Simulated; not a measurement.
# Two runs on WS₂

System: WS₂ (6 atoms in the cell).
Method of run 1: DFT PBE+D3(BJ), scalar-relativistic, plane waves, PAW, no spin polarisation.

The structure derives from an entry of the Crystallography Open Database. Text and figures count atoms from 1; the logs count them from 0 in places.

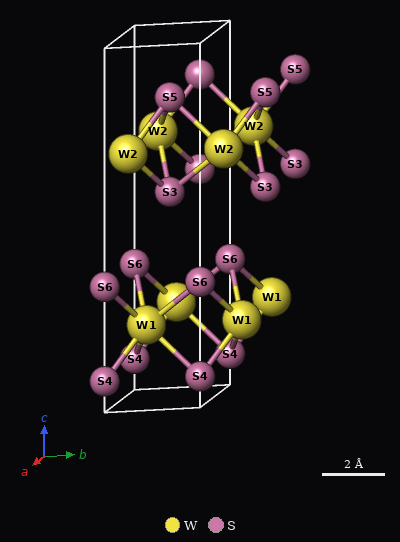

Fig. 1: The structure (ball-and-stick view of the cell of the calculation, repeated 2 × 2 × 1, seen slightly off an axis; atoms are numbered from 1 in the order of the input). An atom can appear more than once, as a periodic image. Near neighbours in the periodic cell (some may lie outside the picture): W has 6 S at 2.41 Å; S has 3 W at 2.41 Å.

Input, run 1:
```yaml
crystal:
  lattice:
    - [3.1542061832, 0.0, 0.0]
    - [-1.5771030916, 2.7316226834, 0.0]
    - [0.0, 0.0, 12.1399091344]
  atoms:
    - { symbol: W, position: [0.2601167792, 0.5202335585, 0.25] }
    - { symbol: W, position: [0.7398832208, 0.4797664415, 0.75] }
    - { symbol: S, position: [0.4056817997, 0.8113635994, 0.6202874207] }
    - { symbol: S, position: [0.5943182003, 0.1886364006, 0.1202874207] }
    - { symbol: S, position: [0.4056817997, 0.8113635994, 0.8797125793] }
    - { symbol: S, position: [0.5943182003, 0.1886364006, 0.3797125793] }
basis:
  ecutwfc: 420
kpoints:
  mp_grid: { grid: [12, 12, 4] }
hamiltonian:
  xc: pbe
  dispersion: d3bj
scf:
  occupations: { method: gaussian, width: 0.05 }
output:
  forces: true
  stress: true
  eigenvalues: true
```

Command:
```bash
dft run input.yaml --threads 2 --pin off --max-ram 5120MiB --backend cpu --events-out ev --progress --plain --runs-dir out
```

Hardware: 2 threads of Arm Neoverse V2, 24 GiB of memory available, shared host.

Output, shortened to warnings, some set-up lines, iterations and results (run 1):
```
Basis set: ecut = 420 eV, 2033 PW (Γ), exchange–correlation on 48×48×180 points (8 copies of the dense FFT grid, shifted against one another)
Symmetry: 8 space group operations
k-points: 129 of 576
Initial density: superposition of atomic densities (neutral atoms: chi_scale 0, normalization atom), corrected by the library's trained network
[...]
SCF iter   1: F=—  HF=-24385.158001 eV  |F-HF|=—  |Δ(HF+E_count)|=         —  Δρ=5.15e-3  dr2=1.17e-2  ethr=1.77e-3  ⟨swp⟩=6.3  Hψ=19364  notcnv=0
SCF iter   2: F=—  HF=-24385.163064 eV  |F-HF|=—  |Δ(HF+E_count)|=   5.06e-3  Δρ=2.82e-3  dr2=2.16e-3  ethr=2.24e-5  ⟨swp⟩=2.0  Hψ=6697  notcnv=0  defer=12
SCF iter   3: F=—  HF=-24385.167246 eV  |F-HF|=—  |Δ(HF+E_count)|=   4.18e-3  Δρ=8.75e-4  dr2=3.57e-4  ethr=4.16e-6  ⟨swp⟩=2.1  Hψ=5813  notcnv=0  defer=12
SCF iter   4: F=—  HF=-24385.167634 eV  |F-HF|=—  |Δ(HF+E_count)|=   3.88e-4  Δρ=8.47e-5  dr2=7.33e-6  ethr=6.87e-7  ⟨swp⟩=2.0  Hψ=5912  notcnv=0  defer=12
SCF iter   5: F=—  HF=-24385.167680 eV  |F-HF|=—  |Δ(HF+E_count)|=   4.69e-5  Δρ=2.24e-5  dr2=5.44e-7  ethr=1.41e-8  ⟨swp⟩=2.0  Hψ=6034  notcnv=0  defer=12
SCF iter   6: F=-24385.167681 eV  HF=-24385.167681 eV  |F-HF|=9.53e-10  |Δ(HF+E_count)|=   3.35e-7  Δρ=5.35e-6  dr2=4.81e-8  ethr=1.92e-10  ⟨swp⟩=9.4  Hψ=20244  notcnv=0
SCF 1 converged in 6 iterations: F = -24385.167681 eV  dr2 = 4.81e-8
SCF converged after 6 iterations
Free energy (F): -24385.167681 eV
Harris-Foulkes:  -24385.167681 eV  (|F-HF|=9.53e-10)
Internal energy: -24385.167681 eV  (E = F + TS)
E sigma→0 (E₀):  -24385.167681 eV
Fermi energy:    12.578122 eV
--- Per-component energies (eV) ---
  E_band       = -356.394836
  E_kinetic    = 1335.266362
  E_local      = -3362.717223  (includes V_loc(G=0)·N_el)
  E_nonlocal   = 115.017602
  E_hartree    = 1328.994615
  E_xc         = -925.476009
  E_vxc        = -831.656689  (∫ρ·V_xc dr)
  E_paw        = -19526.360086  (= ΣΔE_a)
  E_vpaw       = -270.285635  (= ΣTr[D̂ρ^β])
  E_aug_tail   = -0.000127  (compensation charges beyond the density's cutoff)
  E_ewald      = -3347.282306
  E_disp       = -2.610510  (pairwise vdW)
  E_smearing   = -0.000000  (= −TS)
  E_closure    = 0.000000  (closes the sum)
  Σ components = -24385.167681   (vs F -24385.167681, Δ=0.00e0)
--- Forces (eV/Å), atoms counted from 1 ---
  atom   1  W      0.00000000     0.22301114     0.00000000
  atom   2  W      0.00000000    -0.22301114     0.00000000
  atom   3  S      0.00000000    -0.07669282     0.18571717
  atom   4  S     -0.00000000     0.07669282     0.18571717
  atom   5  S      0.00000000    -0.07669282    -0.18571717
  atom   6  S     -0.00000000     0.07669282    -0.18571717
  max |Σ_I F_I| component: 1.39e-17 eV/Å
--- Stress (GPa, compression-positive) ---
        0.178214       0.000000       0.000000
        0.000000       0.077961       0.000000
        0.000000       0.000000       2.130773
  P = ⅓ Tr σ = 0.7956 GPa (7.956 kbar)
```

The input of run 2 differs as follows (lines with − go, lines with + come):
```diff
-  mp_grid: { grid: [12, 12, 4] }
+  mp_grid: { grid: [12, 11, 5] }
+  max_iter: 100
```

What does this change do to the results?

The energy doesn't change within 0.01 meV per atom. The number of SCF iterations is the same. The irreducible k-points go from 129 to 201. On the same kind of shared host run 2 took about 1.5 times as long.

Output, shortened to warnings, some set-up lines, iterations and results (run 2):
```
Warning: crystal.symmetry: narrowed to the stabiliser of the k-point mesh — unitary ops 8 → 4; excluded 4 operations that carry a point of the 12×11×5 mesh (shift [0, 0, 0]) off the mesh (the run samples exactly the mesh kpoints.mp_grid names, as under crystal.symmetry.detect: false, and its converged state has the mesh's symmetry, not the crystal's; ε∞, the Born charges and the force constants …
Basis set: ecut = 420 eV, 2033 PW (Γ), exchange–correlation on 48×48×180 points (8 copies of the dense FFT grid, shifted against one another)
Symmetry: 4 space group operations
k-points: 201 of 660
Initial density: superposition of atomic densities (neutral atoms: chi_scale 0, normalization atom), corrected by the library's trained network
[...]
SCF iter   1: F=—  HF=-24385.158013 eV  |F-HF|=—  |Δ(HF+E_count)|=         —  Δρ=5.15e-3  dr2=1.17e-2  ethr=1.77e-3  ⟨swp⟩=6.3  Hψ=30215  notcnv=0
SCF iter   2: F=—  HF=-24385.163085 eV  |F-HF|=—  |Δ(HF+E_count)|=   5.07e-3  Δρ=2.82e-3  dr2=2.16e-3  ethr=2.24e-5  ⟨swp⟩=2.0  Hψ=10420  notcnv=0  defer=20
SCF iter   3: F=—  HF=-24385.167269 eV  |F-HF|=—  |Δ(HF+E_count)|=   4.18e-3  Δρ=8.74e-4  dr2=3.56e-4  ethr=4.16e-6  ⟨swp⟩=2.1  Hψ=9075  notcnv=0  defer=20
SCF iter   4: F=—  HF=-24385.167655 eV  |F-HF|=—  |Δ(HF+E_count)|=   3.86e-4  Δρ=8.48e-5  dr2=7.37e-6  ethr=6.85e-7  ⟨swp⟩=2.0  Hψ=9281  notcnv=0  defer=20
SCF iter   5: F=—  HF=-24385.167704 eV  |F-HF|=—  |Δ(HF+E_count)|=   4.91e-5  Δρ=2.25e-5  dr2=5.42e-7  ethr=1.42e-8  ⟨swp⟩=2.0  Hψ=9347  notcnv=0  defer=20
SCF iter   6: F=-24385.167704 eV  HF=-24385.167704 eV  |F-HF|=1.50e-9  |Δ(HF+E_count)|=   3.41e-7  Δρ=5.40e-6  dr2=4.93e-8  ethr=1.92e-10  ⟨swp⟩=9.5  Hψ=31590  notcnv=0
SCF 1 converged in 6 iterations: F = -24385.167704 eV  dr2 = 4.93e-8
SCF converged after 6 iterations
Free energy (F): -24385.167704 eV
Harris-Foulkes:  -24385.167704 eV  (|F-HF|=1.50e-9)
Internal energy: -24385.167704 eV  (E = F + TS)
E sigma→0 (E₀):  -24385.167704 eV
Fermi energy:    12.576051 eV
--- Per-component energies (eV) ---
  E_band       = -356.394948
  E_kinetic    = 1335.266198
  E_local      = -3362.717063  (includes V_loc(G=0)·N_el)
  E_nonlocal   = 115.017491
  E_hartree    = 1328.994633
  E_xc         = -925.476010
  E_vxc        = -831.656690  (∫ρ·V_xc dr)
  E_paw        = -19526.360011  (= ΣΔE_a)
  E_vpaw       = -270.285539  (= ΣTr[D̂ρ^β])
  E_aug_tail   = -0.000127  (compensation charges beyond the density's cutoff)
  E_ewald      = -3347.282306
  E_disp       = -2.610510  (pairwise vdW)
  E_smearing   = -0.000000  (= −TS)
  E_closure    = 0.000000  (closes the sum)
  Σ components = -24385.167704   (vs F -24385.167704, Δ=0.00e0)
--- Forces (eV/Å), atoms counted from 1 ---
  atom   1  W     -0.00003962     0.22296934     0.00000000
  atom   2  W      0.00003962    -0.22296934     0.00000000
  atom   3  S     -0.00001924    -0.07671345     0.18578577
  atom   4  S      0.00001924     0.07671345     0.18578577
  atom   5  S     -0.00001924    -0.07671345    -0.18578577
  atom   6  S      0.00001924     0.07671345    -0.18578577
  max |Σ_I F_I| component: 2.78e-17 eV/Å
--- Stress (GPa, compression-positive) ---
        0.178944       0.000205       0.000000
        0.000205       0.077578       0.000000
        0.000000       0.000000       2.130178
  P = ⅓ Tr σ = 0.7956 GPa (7.956 kbar)
```

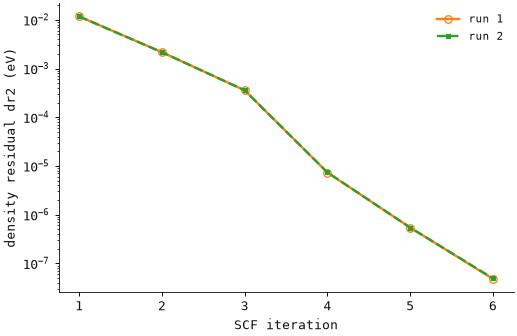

Fig. 2: Convergence of the two runs: density residual dr2 against the SCF iteration. Run 1 takes 6 iterations in all, and run 2 takes 6.

The two runs side by side:

| quantity | run 1 | run 2 |
| --- | --- | --- |
| outcome | converged | converged |
| free energy per atom (eV) | −4064.1946 | −4064.1946 |
| gap on the mesh (eV) | 0.80 | 0.79 |
| pressure (GPa) | 0.80 | 0.80 |
| largest force (eV/Å) | 0.223 | 0.223 |
| SCF iterations | 6 | 6 |
| irreducible k-points | 129 | 201 |
| plane waves at Γ | 2033 | 2033 |
| wall time (shared host) | 9.1 s | 14 s |

For run 1: Spin–orbit coupling is left out, which matters for W. For run 2: The input was spoiled on purpose: a mesh that breaks the symmetry (`kpoints.mp_grid.grid`). It hardly changed the energy here: the run converged to that of the sound run within 1 meV per atom. Warnings: the k-point mesh lowers the symmetry that the run can use.
